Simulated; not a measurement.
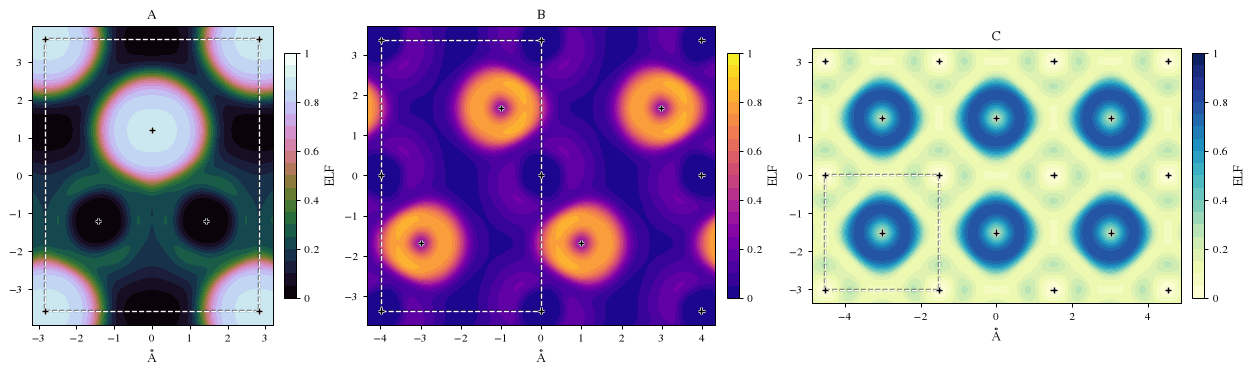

The electron localisation function of 3 systems, each on a plane through atoms (crosses mark nuclei in the plane).

Theory: Kohn-Sham DFT of a periodic cell, PBEsol, all-electron PAW datasets made for the crystal.

System 1: CuO, the (011) plane of the conventional cell. Space group Cccm; a cell that goes back to a database of computed crystals (as listed there, or changed since), not necessarily the ambient phase; computed pressure about −6 GPa in this cell.

```
Cu O
1.0
     3.98194    0.00000    0.00000
     0.00000    4.30710    0.00000
     0.00000    0.00000    5.15593
Cu O
4 4
Cartesian
  0.9955 3.2303 2.5780
  2.9865 1.0768 2.5780
  0.9955 1.0768 0.0000
  2.9865 3.2303 0.0000
  0.0000 2.1536 3.8669
  1.9910 0.0000 3.8669
  0.0000 2.1536 1.2890
  1.9910 0.0000 1.2890
```

System 2: CoO, the (001) plane of the conventional cell. Space group I4/mmm; computed pressure about −9 GPa in this cell; site moments Co: +2.5 μB (×2) in one cell of 4 atoms, with smaller moments on other sites: O (up to +0.34 μB) (parallel moments (a ferromagnetic arrangement) in this solution); spin-polarised.

```
CELL_PARAMETERS angstrom
3.01600 0.00000 0.00000
0.00000 3.01600 0.00000
0.00000 0.00000 4.21450
ATOMIC_POSITIONS crystal
Co 0.00000 0.00000 0.00000
Co 0.50000 0.50000 0.50000
O 0.00000 0.00000 0.50000
O 0.50000 0.50000 0.00000
```

System 3: TePd, the (110) plane of the conventional cell. Space group P6₃/mmc.

```xyz
4
Lattice="4.1521 0.0000 0.0000 -2.0761 3.5958 0.0000 0.0000 0.0000 5.6719" Properties=species:S:1:pos:R:3 pbc="T T T"
Te    2.0761    1.1986    4.2539
Te    0.0000    2.3972    1.4180
Pd    0.0000    0.0000    2.8359
Pd    0.0000    0.0000    0.0000
```

Q: Which map belongs to which system?

A: Panel A is system 3, TePd: the plane holds Te and Pd. Te–Pd (2.79 Å): the ELF is about 0.45 at the midpoint. Panel B is system 1, CuO: the plane holds Cu and O. Cu–O (1.95 Å): the ELF peaks at about 0.80 in the valence shell of O, 0.6 Å from its nucleus, and is about 0.25 at the midpoint: no localised pair shows between them. Panel C is system 2, CoO: the plane holds Co and O. Co–O (2.13 Å): the ELF peaks at about 0.80 in the valence shell of O, 0.6 Å from its nucleus, and is about 0.15 at the midpoint; no shared electron pair shows on this line.

Cost: 3 timed runs behind this (inputs of 2 to 4 atoms) took 6 to 17 s of wall time each, on 2 threads of AMD EPYC 9R45 (Zen 5) or Arm Neoverse V2. Of these: PBEsol band structure, 17 s. Launch command of the longest: `dft run input.yaml --threads 2 --pin off --max-ram 6144MiB --backend cpu --events-out ev --progress --plain --runs-dir out`. The hosts were shared, and the program was a development build.
